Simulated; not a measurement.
**NaBi: 5 runs along one coordinate**

System: NaBi (P4/mmm, 2 atoms in the cell).
Method: Kohn-Sham DFT of a periodic cell, rPW86-PBE, built-in PAW, no spin polarisation.

The 5 runs differ only in the geometry, by an even scaling of the cell at fixed fractional positions. The structure derives from a Materials Project entry.

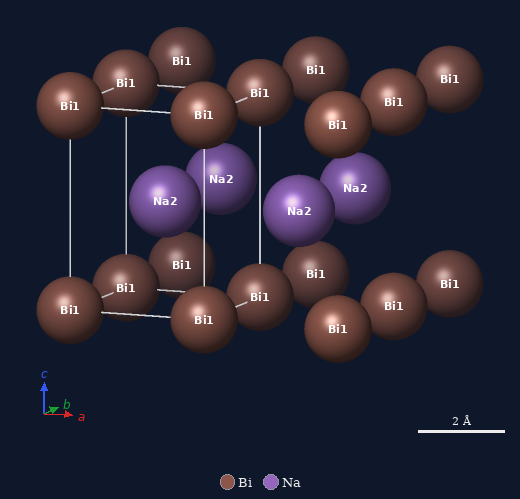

Figure 1. The structure of run 3 (spheres-only view of the cell of the calculation, repeated 2 × 2 × 1, seen slightly off an axis; atoms are numbered from 1 in the order of the input).

### Input of run 3
```yaml
crystal:
  lattice:
    - [3.40520362, 0.0, 0.0]
    - [0.0, 3.40520362, 0.0]
    - [0.0, 0.0, 4.86713862]
  atoms:
    - { symbol: Bi, position: [0.0, 0.0, 0.0] }
    - { symbol: Na, position: [0.5, 0.5, 0.5] }
hamiltonian:
  xc: { exchange: rpw86, correlation: pbe }
  pseudopotentials: { kind: paw }
kpoints:
  mp_grid: { grid: [8, 8, 6] }
scf:
  occupations: { method: fermi_dirac, width: 0.05 }
output:
  forces: true
  stress: true
  eigenvalues: true
```

Command:
```bash
dft run input.yaml --threads 2 --pin off --max-ram 5120MiB --backend cpu --events-out ev --progress --plain --runs-dir out
```

Run 2 differs from it as follows:
```diff
-    - [3.40520362, 0.0, 0.0]
-    - [0.0, 3.40520362, 0.0]
-    - [0.0, 0.0, 4.86713862]
+    - [3.3823492158, 0.0, 0.0]
+    - [0.0, 3.3823492158, 0.0]
+    - [0.0, 0.0, 4.8344722759]
```

### Results, with one run withheld

| run | volume per atom (Å³) | free energy per atom, from the lowest run given (meV) | pressure (GPa) |
| --- | --- | --- | --- |
| 1 | 27.090 | 38.05 | 4.11 |
| 2 | 27.654 | ? | ? |
| 3 | 28.218 | 15.15 | 2.45 |
| 4 | 28.783 | 7.80 | 1.74 |
| 5 | 29.911 | 0.00 | 0.52 |

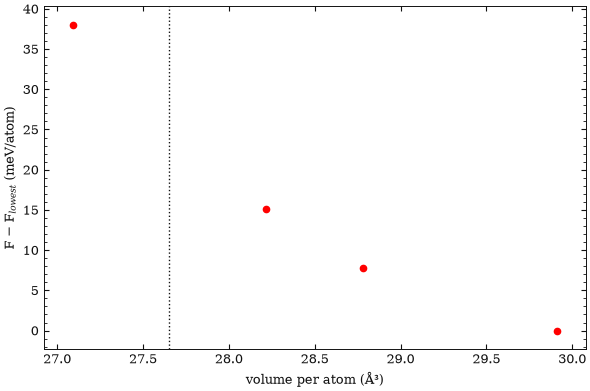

Figure 2. Free energy per atom of the runs given; the dotted line marks run 2.

Fit the runs given and predict run 2.

A quadratic polynomial in V^(−2/3) (the Birch–Murnaghan form), fitted to the 4 runs given, misses them by at most 0.02 meV per atom. With x = V^(−2/3) − 0.10725 Å⁻², it reads F = 11.548 + 5287.8 x + 5.6511e+05 x² (meV per atom). At run 2 it gives 25.16 meV per atom, and the run itself gives 25.15. The slope of the fit gives a pressure −dF/dV of 3.24 GPa there, and the run prints 3.24 GPa. The fit has no minimum inside this range.

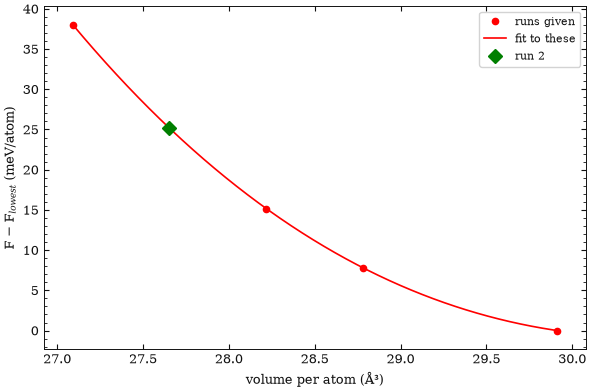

Figure 3. The fit and the withheld run.

### Output, shortened to warnings, some set-up lines, iterations and results (run 2)
```
Basis set: ecut = 420 eV, 1057 PW (Γ), exchange–correlation on 48×48×72 points (8 copies of the dense FFT grid, shifted against one another)
Symmetry: 16 space group operations
k-points: 60 of 384
Initial density: superposition of atomic densities (neutral atoms: chi_scale 0, normalization atom), corrected by the library's trained network
[...]
SCF iter   1: F=—  HF=-13978.058293 eV  |F-HF|=—  |Δ(HF+E_count)|=         —  Δρ=4.92e-3  dr2=1.81e-2  ethr=1.77e-3  ⟨swp⟩=5.7  Hψ=4750  notcnv=0
SCF iter   2: F=—  HF=-13978.053083 eV  |F-HF|=—  |Δ(HF+E_count)|=   5.21e-3  Δρ=2.84e-3  dr2=8.37e-3  ethr=7.55e-5  ⟨swp⟩=1.2  Hψ=1466  notcnv=0  defer=1
SCF iter   3: F=—  HF=-13978.050395 eV  |F-HF|=—  |Δ(HF+E_count)|=   2.69e-3  Δρ=8.22e-4  dr2=9.56e-4  ethr=3.49e-5  ⟨swp⟩=2.4  Hψ=1613  notcnv=0  defer=1
SCF iter   4: F=—  HF=-13978.050156 eV  |F-HF|=—  |Δ(HF+E_count)|=   2.38e-4  Δρ=5.01e-4  dr2=1.88e-4  ethr=3.98e-6  ⟨swp⟩=2.0  Hψ=1600  notcnv=0  defer=1
SCF iter   5: F=—  HF=-13978.050079 eV  |F-HF|=—  |Δ(HF+E_count)|=   7.71e-5  Δρ=1.76e-4  dr2=2.96e-5  ethr=7.83e-7  ⟨swp⟩=2.0  Hψ=1646  notcnv=0  defer=1
SCF iter   6: F=—  HF=-13978.050113 eV  |F-HF|=—  |Δ(HF+E_count)|=   3.34e-5  Δρ=1.04e-4  dr2=5.19e-6  ethr=1.23e-7  ⟨swp⟩=2.0  Hψ=1434  notcnv=0  defer=1
SCF iter   7: F=—  HF=-13978.050112 eV  |F-HF|=—  |Δ(HF+E_count)|=   5.86e-7  Δρ=2.46e-5  dr2=3.17e-7  ethr=2.16e-8  ⟨swp⟩=2.0  Hψ=1434  notcnv=0  defer=1
SCF iter   8: F=-13978.050112 eV  HF=-13978.050112 eV  |F-HF|=1.07e-8  |Δ(HF+E_count)|=   1.01e-7  Δρ=4.22e-6  dr2=1.23e-8  ethr=4.17e-10  ⟨swp⟩=6.5  Hψ=4370  notcnv=0
SCF 1 converged in 8 iterations: F = -13978.050112 eV  dr2 = 1.23e-8
SCF converged after 8 iterations
Free energy (F): -13978.050112 eV
Harris-Foulkes:  -13978.050112 eV  (|F-HF|=1.07e-8)
Internal energy: -13978.043123 eV  (E = F + TS)
E sigma→0 (E₀):  -13978.046617 eV
Entropy (-TS):   -0.006990 eV (-3.495 meV/atom)
Fermi energy:    8.078025 eV
--- Per-component energies (eV) ---
  E_band       = -312.822237
  E_kinetic    = 424.778707
  E_local      = -2747.107230  (includes V_loc(G=0)·N_el)
  E_nonlocal   = 664.250815
  E_hartree    = 931.578809
  E_xc         = -192.868418
  E_vxc        = -195.998773  (∫ρ·V_xc dr)
  E_paw        = -11017.980132  (= ΣΔE_a)
  E_vpaw       = -321.905625  (= ΣTr[D̂ρ^β])
  E_aug_tail   = -0.000491  (compensation charges beyond the density's cutoff)
  E_ewald      = -2040.791752
  E_core_change = 0.096569  (= ΣΔE_core)
  E_smearing   = -0.006990  (= −TS)
  E_closure    = 0.000000  (closes the sum)
  Σ components = -13978.050112   (vs F -13978.050112, Δ=0.00e0)
--- Forces (eV/Å), atoms counted from 1 ---
  atom   1  Bi    -0.00000000     0.00000000     0.00000000
  atom   2  Na     0.00000000    -0.00000000    -0.00000000
  max |Σ_I F_I| component: 6.27e-29 eV/Å
--- Stress (GPa, compression-positive) ---
        3.758613       0.000000       0.000000
        0.000000       3.758613       0.000000
        0.000000       0.000000       2.191233
  P = ⅓ Tr σ = 3.2362 GPa (32.362 kbar)
```

Notes: Points of doubt noted for this run: forces on files of another functional. Spin–orbit coupling is left out, which matters for Bi.

Time and hardware: 5 timed runs behind this (rPW86-PBE single point; inputs of 2 atoms) needed 0.89 to 0.95 s of wall time each (median 0.93 s), on 2 threads of Intel Xeon Platinum 8581C (Emerald Rapids). The hosts were shared, and the program was a development build.
